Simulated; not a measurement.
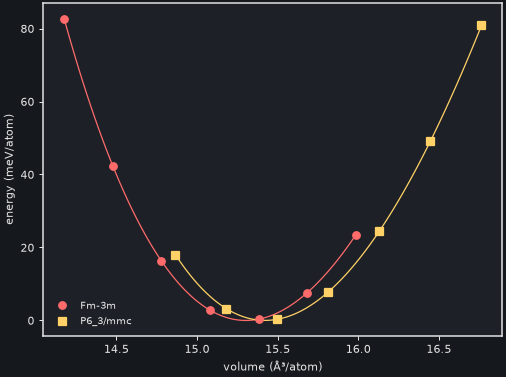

Plotted: energy against volume, with one curve for each structure, for Pt. Each energy curve has its own zero, so the curves don't rank the structures.

Method: plane-wave DFT, no spin polarisation; energies at scaled volumes of the given cell, shape and fractions fixed, counted from the fit's minimum, third-order Birch-Murnaghan fit. Level: r2SCAN.

- occupations: Fermi–Dirac
- smearing width: 0.05 eV
- potentials: built-in PAW
- wave cutoff: 500 eV
- density cutoff: 2000 eV

Settings that differ: Fm-3m: k mesh 12×12×12; P6_3/mmc: k mesh 11×11×6.

The numbers behind the figure:

Fm-3m:
```tsv
volume (Å³/atom)	energy (meV/atom)
14.18	82.73
14.48	42.42
14.78	16.33
15.08	2.81
15.38	0.35
15.68	7.64
15.98	23.50
```

P6_3/mmc:
```tsv
volume (Å³/atom)	energy (meV/atom)
14.87	17.97
15.18	3.19
15.50	0.31
15.81	7.85
16.13	24.53
16.45	49.20
16.76	80.85
```

Note: spin-orbit coupling left out, heavy elements.

Of two timed runs behind this (r2SCAN equation of state), the shorter needed 11 s of wall time and the longer 21 s, on 2 threads of Arm Neoverse V1 or Arm Neoverse V2. The hosts were shared with other jobs. The program was a development build.
